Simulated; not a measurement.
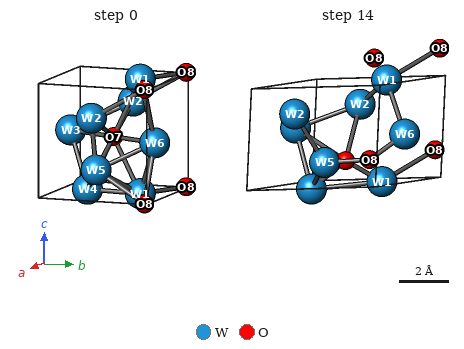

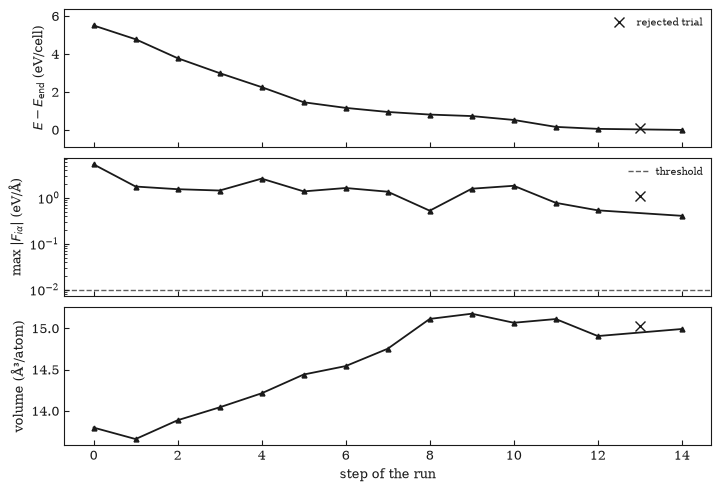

First and last geometry of a relaxation of crystalline W$_{3}$O (set up in P1), with the history of the run. Style: ball-and-stick. Shown: the cell of the calculation, slightly off an axis.

Case: all atoms moved at random, sigma 0.05 Å for each component; relaxed back.

These are results of DFT LDA, scalar-relativistic, plane waves, PAW, not measurements. (plane-wave cutoff 420 eV; k-point mesh 8 × 8 × 8; occupations gaussian; smearing width 0.15 eV; no spin polarisation; cell and atoms relaxed; force threshold 0.01 eV/Å; at most 80 steps)

**Read the history and describe the run.**

The run was cut off at its time limit before the relaxation converged, so the last structure is only a point on the way. After 13 accepted moves (14 points after the start) the energy has fallen by 5.509 eV per cell of the calculation. The largest force component goes from 5.4 to 0.41 eV/Å. The pressure goes from 4.14 to 0.51 GPa. The line search rejected the trial step at point 13 of the run, counted from 0. The atom that moves furthest relative to the cell is O8 (1.12 Å roughly along [−1 −1 3]). Largest moves by element: O 1.12 Å, W 0.86 Å. The drawn cell changes as follows: a 4.797 → 5.418 Å (+12.9 %), b 4.797 → 5.457 Å (+13.8 %), c 4.797 → 4.357 Å (−9.2 %), α 90.0° → 82.7°, β 90.0° → 82.6°, γ 90.0° → 107.5°; the volume changes by +8.7 %. Among the contacts that change: W2–W6 2.844 → 4.766 Å, W1–W2 3.001 → 4.749 Å, W2–O7 2.590 → 4.051 Å, W2–O8 2.705 → 4.060 Å. Near contacts open: W3–W5 (2.99 → 4.16 Å), W4–W5 (3.06 → 4.14 Å), W5–W6 (2.68 → 3.52 Å). Bond angles that change, for instance: W5–O8–W6 61.8° → 135.0°, W1–O7–W5 66.8° → 133.0°, W3–O8–W5 68.2° → 92.2°. The space group stays P1 (No. 1).

```csv
step,"E − E(0), meV/atom","largest force component, eV/Å","pressure, GPa","volume, Å³/atom",note
0,0.00,5.3710,4.14,13.798,
1,-90.85,1.7663,5.06,13.660,
2,-215.72,1.5461,1.43,13.888,
3,-314.15,1.4463,3.21,14.044,
4,-406.45,2.6262,5.53,14.214,
5,-506.19,1.3850,3.07,14.441,
6,-543.29,1.6410,0.55,14.544,
7,-570.12,1.3639,4.31,14.754,
8,-587.31,0.5261,-1.60,15.115,
9,-597.13,1.5838,0.61,15.178,
10,-622.81,1.8352,2.54,15.068,
11,-668.49,0.7803,-0.12,15.113,
12,-681.52,0.5354,1.21,14.907,
13,-677.06,1.1012,1.28,15.029,rejected
14,-688.57,0.4068,0.51,14.993,
```

Timing: the LDA cell relaxation behind this (8 atoms in its input) was stopped at its time limit after 14 min of wall time on 2 threads of Intel Xeon Platinum 8488C (Sapphire Rapids), with a peak memory of 1.3 GiB. Launch command: `dft run input.yaml --threads 2 --pin off --max-ram 5120MiB --backend cpu --events-out ev --progress --plain --runs-dir out`. The host was shared, so the time is rough. The program was a development build.
